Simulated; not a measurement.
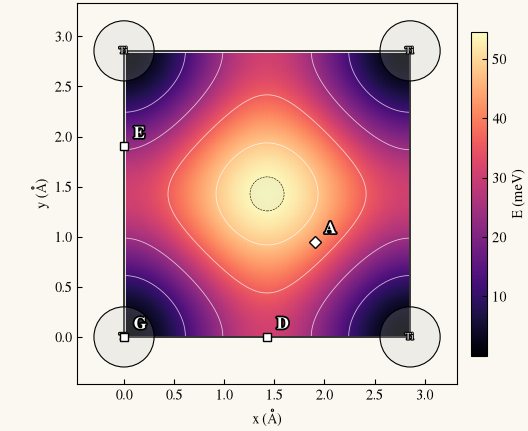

Br on a Ti(100) slab cut from the Fm-3m phase, its upper half relaxed before the scan (12 atoms of substrate and one adsorbate in a 2 × 2 cell). Br is moved over the surface cell at a fixed height above a rigid substrate; the origin of the map has the adsorbate above Ti9; the height is held at 3.00 Å. Places are given modulo a cell vector. The map is drawn in real space over the plane of the surface. Grid: 6 × 6 points; 10 points were computed and 26 follow by symmetry. Places are given in fractions of the 1 × 1 surface cell. Energies are in meV, from the lowest grid point. The runs have no spin polarisation, so an open-shell adsorbate far from the surface lies too high. At a fixed height the lowest place need not be the adsorption site. The calculation used an electronic-structure code, DFT PBE+D3(BJ), scalar-relativistic, plane waves, PAW. Settings: cutoff 420 eV, k-mesh 5×5×1, gaussian smearing 0.1 eV, no spin polarisation.

Drawn: a smooth colour map with a few white contour lines, labelled circles for the atoms of the top layer and small ones for the second layer, the outline of one cell of the plane, lettered points. Between grid points the surface is interpolated.

Is E the lowest point of the computed grid?

Answer. No. E lies 23.0 meV above the lowest grid point, which is at the top site over a surface Ti atom, (0/6, 0/6) of the cell vectors.

What kind of point is each of A, D, G: minimum, saddle, maximum or slope?

Answer. A: on a slope; D: saddle point; G: minimum. (In these two coordinates alone; a stationary point may lie a little off the grid point.)

Rank the lettered points by energy, lowest first.

Answer. G (0.0 meV), E (23.0 meV), D (30.6 meV), A (42.5 meV).

PAW datasets: the set soft_1.

Time and hardware: the run behind this (13 atoms in its input) took 19 min of wall time on 2 threads of Intel Xeon at 2.5 GHz (Skylake/Cascade Lake). Command: `dft run input.yaml --threads 2 --pin off --max-ram 6144MiB --backend cpu --events-out ev --progress --plain --runs-dir out`. The host was shared, and the program was a development build.
